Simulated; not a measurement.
Consider this structure.

```cif
data_structure
_symmetry_space_group_name_H-M 'P -3 m 1'
_symmetry_Int_Tables_number 164
_cell_length_a 3.7528
_cell_length_b 3.7528
_cell_length_c 5.8771
_cell_angle_alpha 90.000
_cell_angle_beta 90.000
_cell_angle_gamma 120.000
_cell_volume 71.68
loop_
_atom_site_label
_atom_site_type_symbol
_atom_site_symmetry_multiplicity
_atom_site_Wyckoff_symbol
_atom_site_fract_x
_atom_site_fract_y
_atom_site_fract_z
_atom_site_occupancy
Pt1 Pt 1 a 0.00000 0.00000 0.00000 1
Se1 Se 2 d 0.66667 0.33333 0.77479 1
```

Say what kind of structure these coordinates give.

The structure is one of PtSe2. Space group: P-3m1 (No. 164). Lattice: primitive hexagonal. Its structure type: cadmium iodide (CdI₂, 1T) type. The cell comprises 1 formula unit: 1 Pt, 2 Se. The polyhedra are PtSe6 octahedra; they share edges. The Pt atoms are each bonded to six Se in a distorted octahedral arrangement at 2.54 Å. Each Se has three Pt in a trigonal pyramidal arrangement at 2.54 Å. The contacts within bonding distance build PtSe2 layers parallel to (001).

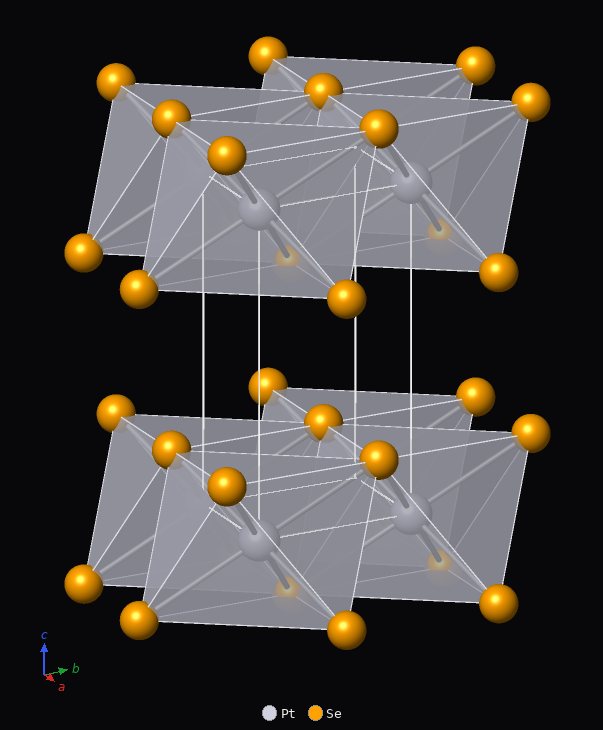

This polyhedral model is shown slightly off an axis. The conventional unit cell is drawn as a box. Some atoms of the next cells are drawn as well. Colours: platinum light grey, selenium orange.

Source of the structure: a structure listed in the Materials Project. Earlier steps of the study, as a rule a relaxation of our own, may have changed the cell and positions, so they can lie some per cent off the listed ones. It was set up as input for a calculation with the program.

Time and hardware: the run behind this (3 atoms in its input) was stopped at its time limit after 21 min of wall time on one thread of Intel Xeon at 2.7 GHz, with a peak memory of 0.97 GiB. Launch command: `dft run input.yaml --threads 1 --pin off --max-ram 2560MiB --backend cpu --events-out ev --progress --plain --runs-dir out`. The host was shared with other jobs. The program was a development build.
